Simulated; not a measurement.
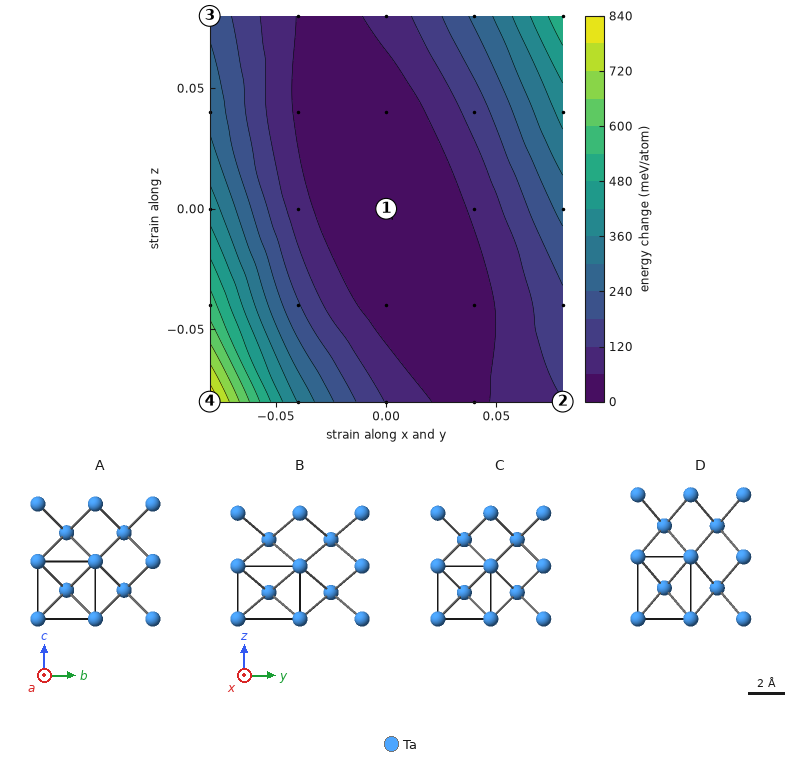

Energy scan for crystalline Ta (Im-3m), in which the cell is strained equally along x and y and separately along z, with the atoms kept at their fractional coordinates. x, y and z are the Cartesian axes of the input. The map is interpolated between the computed points (dots). The frames are shuffled; each belongs to one numbered point. Style: ball-and-stick. Shown: the conventional cell (2 times the calculation's cell), repeated 3 × 2 × 2 with one cell outlined, along the a axis. Lengths and directions refer to the drawn axes.

Theory: DFT PBEsol, scalar-relativistic, plane waves, PAW. Set-up: plane-wave cutoff 420 eV; k-point mesh 26 × 26 × 26; occupations gaussian; smearing width 0.15 eV; no spin polarisation. Energies (free energies at the smearing named) are counted from the relaxed crystal.

Question: Which frame belongs to which numbered point?

Answer: Point 1 is frame A, at (0.000, 0.000) and 0 meV/atom; 2 is frame B, at (0.080, −0.080) and 119 meV/atom; 3 is frame D, at (−0.080, 0.080) and 224 meV/atom; 4 is frame C, at (−0.080, −0.080) and 832 meV/atom. In pairs of (strain along x and y; strain along z): the lowest computed point lies at (0.000, 0.000) (0 meV/atom), the highest at (−0.080, −0.080) (832 meV/atom). The valley is tilted: raising the in-plane strain is made harder by raising the strain along z. Over the ranges scanned the energy rises more along the first axis, the in-plane strain. The pressure runs from −30.7 GPa at (0.080, 0.080) to 83.0 GPa at (−0.080, −0.080).

Time and hardware: 24 of the runs behind this (PBEsol single point) took 1.9 to 9.4 s of wall time each (median 5.3 s), on 1 to 2 threads of Arm Neoverse V2 or Intel Xeon Platinum 8259CL (Skylake/Cascade Lake). Launch command of the longest: `dft run input.yaml --threads 2 --pin off --max-ram 5120MiB --backend cpu --events-out ev --progress --plain --runs-dir out`. The hosts were shared, and the program was a development build.
